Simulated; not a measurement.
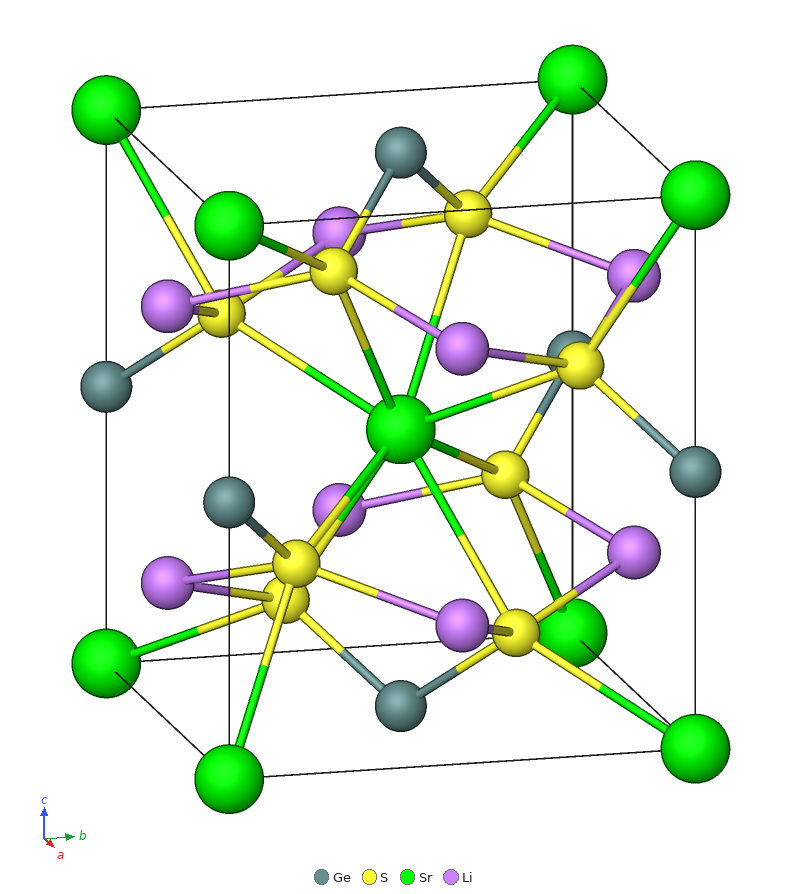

We look at a ball-and-stick model of the crystal slightly off an axis. The edges of the conventional unit cell are marked. Cell: a = 6.52 Å, b = 6.52 Å, c = 7.73 Å, α = 90.00°, β = 90.00°, γ = 90.00°.

Note that this is a measured structure from the Crystallography Open Database, scaled to 99.1 % of the listed volume, and that it hasn't been relaxed. It was run through an electronic-structure code as a DFT input.

Give a description of the structure.

The material is SrLi₂GeS₄. Its lattice is body-centred tetragonal, its space group I-42m (No. 121). The cell holds 16 atoms (2 Sr, 4 Li, 2 Ge, 8 S), Z = 2. Ge is coordinated by four S in a tetrahedral arrangement at about 2.2 Å. S bonds to two Sr, two Li and one Ge (about 3.1 to 3.2 Å to Sr, 2.5 Å to Li, 2.2 Å to Ge). The coordination shell of Sr holds eight S at about 3.1 to 3.2 Å. The Li atoms are each bonded to four S at about 2.5 Å. With all bonds counted the structure is a three-dimensional framework. Leaving out the bonds to Li and Sr, what remains is separate GeS4 groups.

Setup: unnamed code, DFT, PAW plane waves, r2SCAN; an energy cutoff of 500 eV, k-points about 0.23 Å⁻¹ apart, Methfessel-Paxton smearing of 0.24 eV, no spin polarisation.

Metal or not?

A semiconductor at this level, with a gap of 2.61 eV on the k-mesh.

Predict the Bader charges.

Sr +1.57 e; Li +0.89 e; Ge +1.48 e; S -1.21 e.

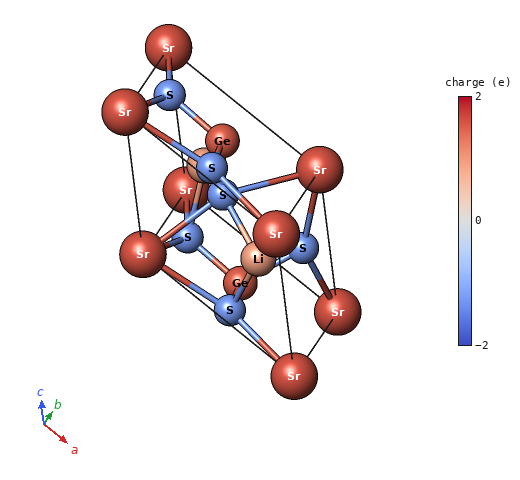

The atoms coloured by those charges. The run's cell of 8 atoms is drawn, so axes and origin can differ from the first picture.

Does the calculation find this structure at rest?

No. The largest force is 0.21 eV/Å, on S. The pressure is 1.5 GPa, so the cell would expand.

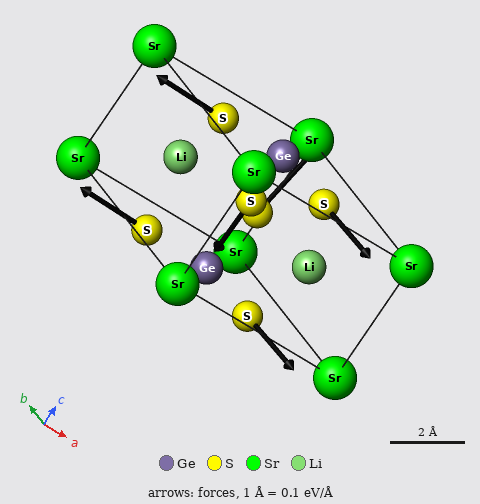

The forces as arrows. The run's cell of 8 atoms is drawn, so axes and origin can differ from the first picture.

Time and hardware: the run behind this (8 atoms in its input) took 2.3 min (wall time) on one thread (processor not recorded). The program was a development build.
